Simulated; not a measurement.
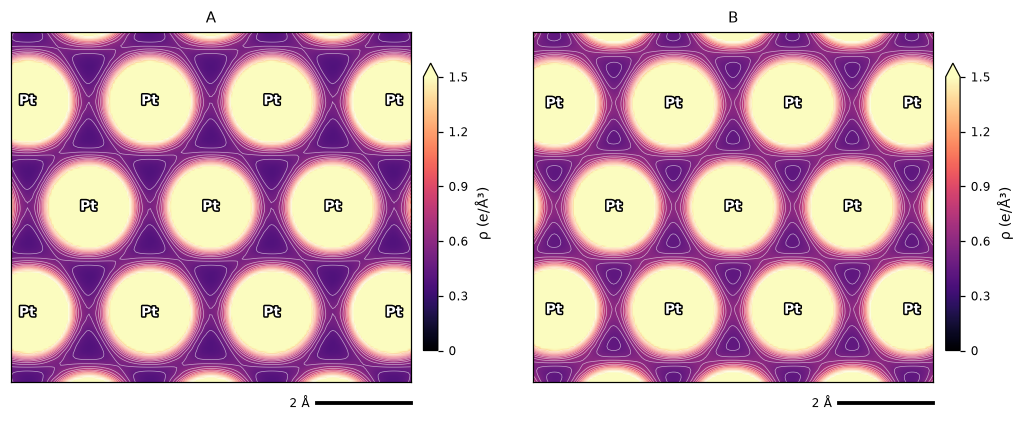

Pt. The valence charge density (pseudo) of two cells that differ in size and shape, on the (001) plane of each (indices in the axes of the calculation cell), at one length scale and on one colour scale; one has 13.7 and the other 14.4 Å³ an atom.

These are results of DFT PBEsol, scalar-relativistic, plane waves, PAW, not measurements.

In a PAW calculation such maps are meaningful between the atoms, not at the nuclei.

Which is the denser cell? Describe the effect of the change.

Panel B is the smaller cell, by 5 % in volume. From the larger cell to the smaller, Pt–Pt goes from 2.60 to 2.53 Å, and the density at its midpoint from 0.53 to 0.59 e/Å³; the pressure goes from 22 to 48 GPa.

Time and hardware: two timed runs behind this (PBEsol single point; inputs of 2 atoms) took 14 s of wall time each, on one thread of Arm Neoverse N1. The hosts were shared, so the times are rough. The program was a development build.
